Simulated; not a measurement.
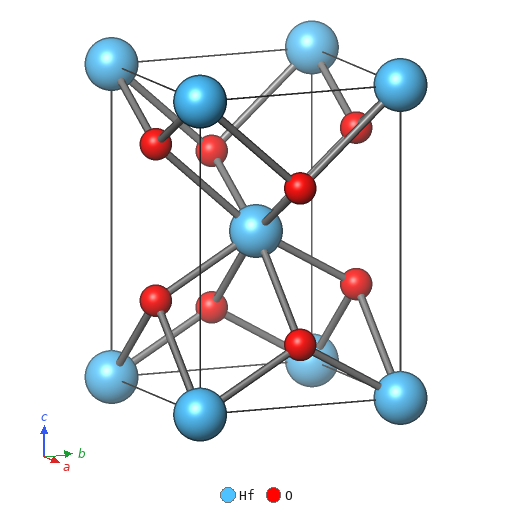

System: HfO₂, space group P4_2/nmc (No. 137). The picture shows the cell.

Starting cell:
```yaml
crystal:
  lattice:
    - [3.57682, 0.00000, 0.00000]
    - [0.00000, 3.57682, 0.00000]
    - [0.00000, 0.00000, 5.20267]
  atoms:
    - { symbol: Hf, position: [0.50000, 0.50000, 0.50000] }
    - { symbol: Hf, position: [0.00000, 0.00000, 0.00000] }
    - { symbol: O, position: [0.00000, 0.50000, 0.69616] }
    - { symbol: O, position: [0.50000, 0.00000, 0.80384] }
    - { symbol: O, position: [0.50000, 0.00000, 0.30384] }
    - { symbol: O, position: [0.00000, 0.50000, 0.19616] }
```

How it was computed, with an electronic-structure code: all atoms of one element of a crystal moved along a line, all else fixed, by plane-wave density functional theory with PAW datasets, free energies less that of the undisturbed cell, pressure positive in compression; scalar-relativistic. Level: r2SCAN, no spin polarisation.

wave cutoff 500 eV; k mesh 6×6×6; occupations Gaussian; smearing width 0.05 eV; k shift (0, 0, 0) (mesh steps); start relaxed; moved element O; direction (0, −0.7493, 0.6623) (Cartesian unit vector).

The points at displacement −0.075, −0.025, 0.05 and 0.1 follow from computed ones by symmetry.

Describe the result: the energy change, force along the direction (sum over moved atoms) and pressure against displacement. The displacement takes the values −0.1000, −0.0750, −0.0500, −0.0250, 0.0000, 0.0250, 0.0500, 0.0750, 0.0875, 0.1000 Å.

The energy rises on both sides of the starting structure, which is therefore the lowest of these points. The energy change is 0.1009 eV/cell at displacement −0.1000 Å and 0.1009 eV/cell at 0.1000 Å; the lowest computed point is at displacement 0.0000 Å (0.0000 eV/cell), in a single well. The force along the direction (sum over moved atoms) falls from 2.05 eV/Å at displacement −0.1000 Å to −2.05 eV/Å at 0.1000 Å, and changes sign near 0.000 Å. The pressure goes from 1.193 GPa at displacement −0.1000 Å to 1.193 GPa at 0.1000 Å, not monotonically, with a low of −0.011 GPa at 0.0000 Å.

```tsv
displacement (Å)	energy change (eV/cell)	force along the direction (sum over moved atoms) (eV/Å)	pressure (GPa)
-0.1000	0.1009	2.05	1.193
-0.0750	0.0564	1.52	0.664
-0.0500	0.0249	1.00	0.289
-0.0250	0.0062	0.50	0.064
0.0000	0.0000	0.00	-0.011
0.0250	0.0062	-0.50	0.064
0.0500	0.0249	-1.00	0.289
0.0750	0.0564	-1.52	0.664
0.0875	0.0770	-1.78	0.909
0.1000	0.1009	-2.05	1.193
```

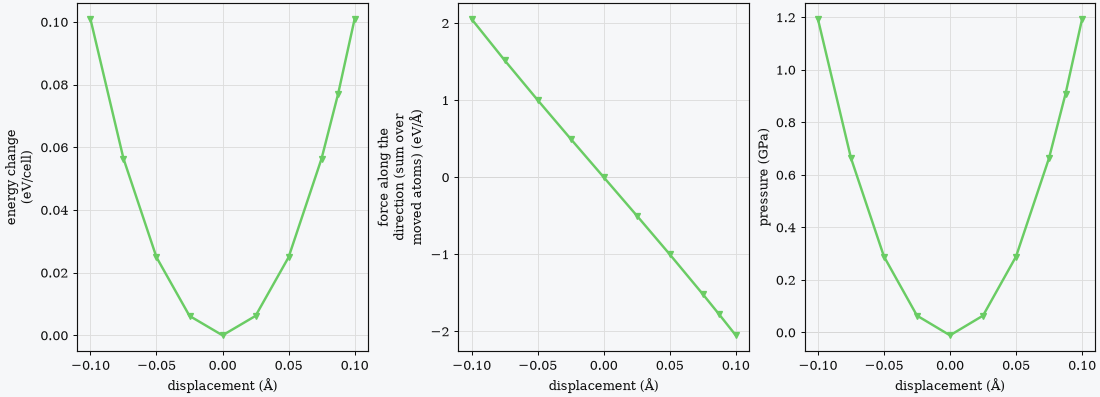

Cost: 6 of the runs behind this (r2SCAN single point; inputs of 6 atoms) took 12 s to 2.1 min of wall time each (median 76 s), on 1 to 2 threads of Intel Xeon Platinum 8259CL (Skylake/Cascade Lake) or Intel Xeon at 2.5 GHz (Skylake/Cascade Lake). Launch command of the longest: `dft run input.yaml --threads 1 --pin off --max-ram 2560MiB --backend cpu --events-out ev --progress --plain --runs-dir out`. The hosts were shared with other jobs. The program was a development build.
